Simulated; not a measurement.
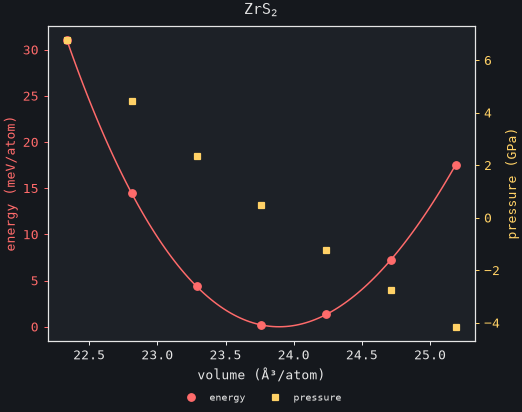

How it was computed, with an electronic-structure code: plane-wave DFT, no spin polarisation; energies at scaled volumes of the given cell, shape and fractions fixed, counted from the fit's minimum, third-order Birch-Murnaghan fit. Level: PBE.

- k mesh: 8×8×5
- occupations: Fermi–Dirac
- smearing width: 0.05 eV
- potentials: built-in PAW
- wave cutoff: 420 eV
- density cutoff: 1680 eV

Cell as given: a = 3.691 Å, b = 3.691 Å, c = 6.041 Å, α = 90.00°, β = 90.00°, γ = 120.00°; 3 atoms.

Caption: Energy and pressure against volume for ZrS₂, space group P-3m1 (No. 164).

A third-order Birch–Murnaghan fit gives V0 = 23.89 Å³/atom, B0 = 87.6 GPa and B′ = 4.1. The energy is 31.03 meV/atom at volume 22.34 Å³/atom and 17.56 meV/atom at 25.19 Å³/atom; the lowest computed point is at volume 23.76 Å³/atom (0.19 meV/atom). The pressure falls from 6.76 GPa at volume 22.34 Å³/atom to −4.15 GPa at 25.19 Å³/atom, and changes sign near 23.90 Å³/atom.

Note: the atomic fractions, and in a volume scan the shape, are frozen while scaling, which makes layered, chain and framework solids too stiff.

A run of the PBE equation of state behind this (3 atoms in its input) took 16 s of wall time on one thread of Intel Xeon at 2.3 GHz. The host was shared, so the time is rough. The program was a development build.
